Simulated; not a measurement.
**Mo₁₄S₂₅ (cell charge +1, with a compensating background) (cell with a defect): density, localisation and related maps**

```
Mo S
1.0
     4.77776    4.59741   -7.43833
     1.59259   -6.43637   -7.43833
    -6.37035    1.83896   -7.43833
Mo S
14 25
Direct
  0.30519 0.77054 0.92208
  0.53885 0.84481 0.61246
  0.07339 0.69505 0.23091
  0.61440 0.54135 0.84503
  0.16116 0.39117 0.46972
  0.23295 0.07859 0.69289
  0.76627 0.92062 0.30616
  0.85260 0.60691 0.54126
  0.38171 0.46262 0.15507
  0.93180 0.31469 0.77586
  0.45729 0.15600 0.38261
  0.99691 0.00376 0.99677
  0.69165 0.23168 0.07423
  0.93525 0.29425 0.52487
  0.12712 0.44436 0.22442
  0.68259 0.29621 0.81720
  0.19576 0.14213 0.44833
  0.74826 0.98195 0.05545
  0.82794 0.66529 0.29352
  0.36408 0.52069 0.90505
  0.44109 0.21442 0.13193
  0.98077 0.07036 0.73569
  0.51574 0.90519 0.36412
  0.05503 0.75350 0.98029
  0.60264 0.59091 0.59483
  0.28855 0.82864 0.67237
  0.04952 0.51303 0.66503
  0.27626 0.59315 0.34800
  0.80809 0.43536 0.97397
  0.36039 0.27233 0.58528
  0.88737 0.11986 0.19778
  0.96366 0.81311 0.42956
  0.50233 0.66134 0.04442
  0.58082 0.35124 0.27415
  0.12798 0.19547 0.89510
  0.65786 0.04454 0.50125
  0.19386 0.89383 0.11923
  0.73787 0.73642 0.73355
  0.43219 0.96435 0.81230
```

Spin-polarised.

Level of theory: DFT PBE, scalar-relativistic, plane waves, PAW.

Core electrons are frozen (PAW), and the valence fields are smoothed inside the atomic spheres.

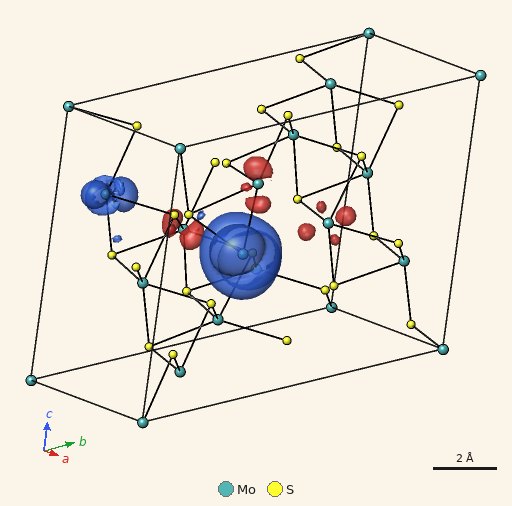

Figure 1. Isosurfaces of the spin density at +0.015 (blue) and −0.015 e/Å³ (red), seen slightly off an axis. Sticks mark near contacts.

Q: Where is the spin, and how is it ordered?

A: The spin density sits on Mo: +0.7 μB in one cell of 39 atoms, with smaller moments on other sites: Mo (up to +0.05 μB): a single local moment. The cell of the calculation (39 atoms) carries 1.0 μB of net spin moment.

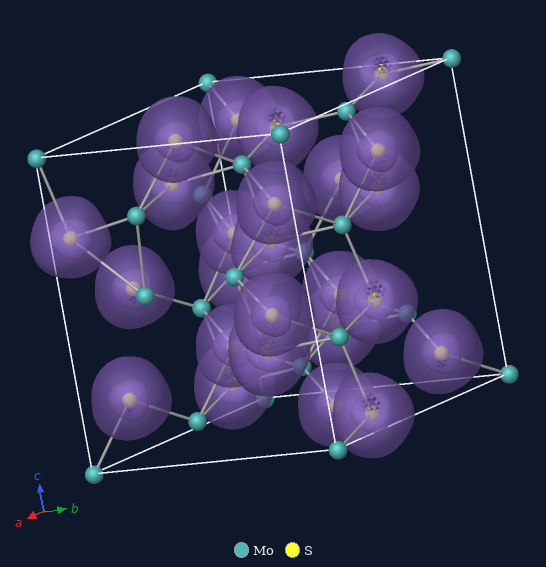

Figure 2. Isosurface of the electron localisation function at 0.7 (purple), seen slightly off an axis. Core shells and regions of very low density are left out. Sticks mark near contacts.

Q: Where are the electrons localised?

A: The ELF exceeds this value in 25 regions wrapped around S (the valence shell of each), counted in one cell of 39 atoms. Regions shared between cells count once. Along the contacts the grid gives the following. Mo–S (2.39 Å): the ELF peaks at about 0.85 in the valence shell of S, 0.8 Å from its nucleus, and is about 0.45 at the midpoint. Mo–Mo (2.56 Å): the ELF is about 0.45 at the midpoint.

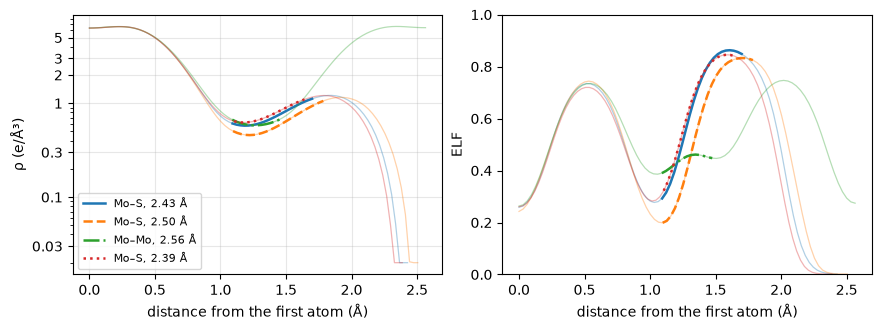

Figure 3. Valence pseudo-density and ELF along straight lines between neighbouring atoms. Thin, pale parts lie inside the atomic spheres.

Q: Compare the contacts.

A: Mo–S (2.43 Å): ρ is about 0.58 e/Å³ halfway; the ELF peaks at about 0.85 in the valence shell of S, 0.8 Å from its nucleus, and is about 0.45 at the midpoint.
Mo–S (2.50 Å): ρ at the midpoint is about 0.46 e/Å³; the ELF peaks at about 0.85 in the valence shell of S, 0.8 Å from its nucleus, and is about 0.35 at the midpoint.
Mo–Mo (2.56 Å): the density is about 0.58 e/Å³ at the midpoint; the ELF is about 0.45 at the midpoint.
Mo–S (2.39 Å): ρ is about 0.62 e/Å³ halfway; the ELF peaks at about 0.85 in the valence shell of S, 0.8 Å from its nucleus, and is about 0.45 at the midpoint.

Q: Metal or insulator at this level of theory?

A: It is gapped, with a Kohn–Sham gap of 0.47 eV on the k-point mesh, an upper bound to the gap of this method.

Timing: the PBE relaxation behind this (39 atoms in its input) took 18 min of wall time on 4 threads of Arm Neoverse V2, with a peak memory of 3.8 GiB. Command: `dft run input.yaml --threads 4 --pin off --max-ram 10240MiB --backend cpu --events-out ev --progress --plain --runs-dir out`. The host was shared with other jobs. The program was a development build.
